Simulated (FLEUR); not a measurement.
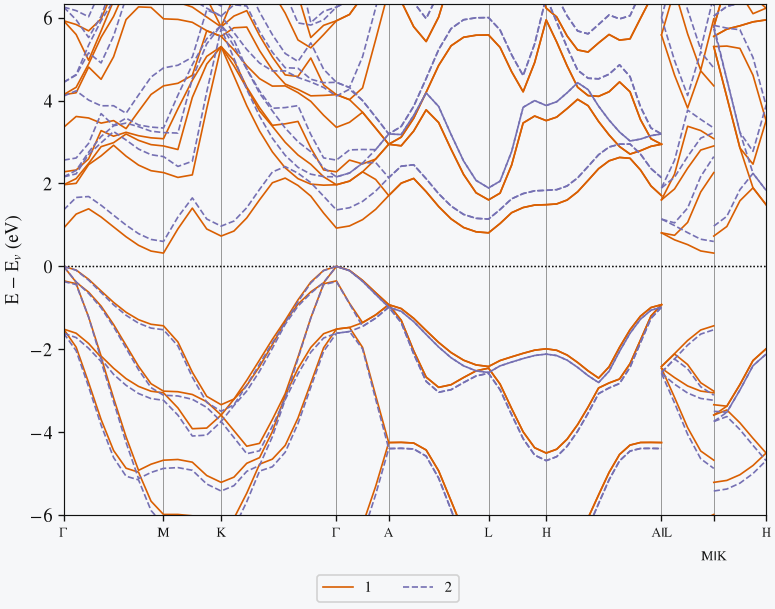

Band structures of hexagonal-diamond (lonsdaleite-type) Si, space group P6_3/mmc, 4 atoms in the cell (a = 3.831 Å, c = 6.333 Å (hexagonal axes)), by two methods on the same cell. Each is counted from its own valence-band top.

**Which curve is which? The methods: LDA, r2SCAN.**

1 is LDA; 2 is r2SCAN. LDA gives a gap of 0.32 eV along the path and r2SCAN gives a gap of 0.60 eV along the path.

Settings. LDA: all-electron, no spin polarisation, no spin-orbit coupling, 8×8×4 k mesh, Fermi-Dirac smearing of 0.05 eV (FLEUR MaX-R8.1 (later development tree)). r2SCAN: all-electron, no spin polarisation, no spin-orbit coupling, 8×8×4 k mesh, Fermi-Dirac smearing of 0.05 eV (FLEUR MaX-R8.1 (later development tree)).

Bands are joined in order of energy. LDA, GGA and most meta-GGA functionals understate gaps. This isn't the form of Si at room conditions, which is diamond. r2SCAN: the meta-GGA is that of a development version, with a GGA for the radial functions and cores and without core tails.

Wall times with 4 atoms in the input: r2SCAN band structure, 61 s on 4 MPI ranks of Arm Neoverse V2; LDA band structure, 1.9 min on 4 MPI ranks of Intel Xeon at 2.5 GHz (Skylake/Cascade Lake). This isn't a like-for-like benchmark. The hosts were shared with other jobs.
